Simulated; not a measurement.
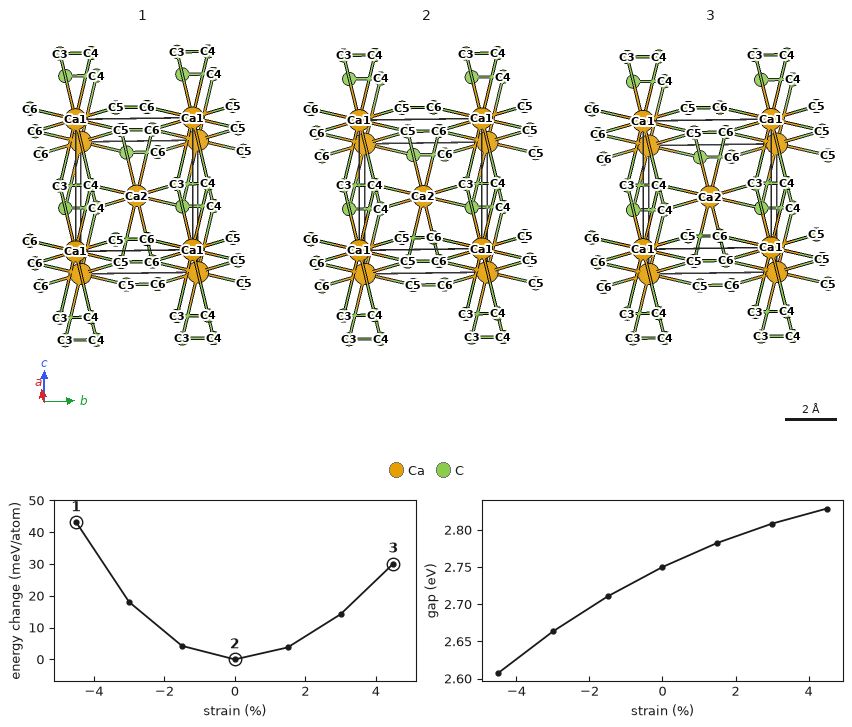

Members of a series of calculations on solid CaC₂ (set up in Immm), marked on the first curve. Style: ball-and-stick. Shown: the cell of the calculation, from a free direction.

Theory: DFT r2SCAN, scalar-relativistic, plane waves, PAW. (plane-wave cutoff 500 eV; k-point mesh 6 × 6 × 4; occupations gaussian; smearing width 0.02 eV; no spin polarisation)

Describe the series.

Biaxial strain in the a–b plane, c and atoms relaxed. 1 (strain −4.5 %): energy change 43.1 meV/atom, volume 15.13 Å³ per atom, gap 2.61 eV. 2 (strain 0.0 %): energy change 0.0 meV/atom, volume 16.35 Å³ per atom, gap 2.75 eV. 3 (strain 4.5 %): energy change 30.1 meV/atom, volume 17.60 Å³ per atom, gap 2.83 eV. The rest compares 1 with 3. Cell: a 3.608 → 3.948 Å (+9.4 %), b 4.652 → 5.090 Å (+9.4 %), c 5.409 → 5.256 Å (−2.8 %). Volume +16.3 %. Among the bonded contacts that change: C–Ca 2.483 → 2.752 Å, C–Ca 2.775 → 2.702 Å, C–C 1.240 → 1.254 Å.

Wall time of the runs with 6 atoms in the input, where recorded: r2SCAN single point, 13 s; r2SCAN cell relaxation (6 runs), 56 to 73 s each. They ran on one thread (processor not recorded). Each time covers all that its run computed. The program was a development build.
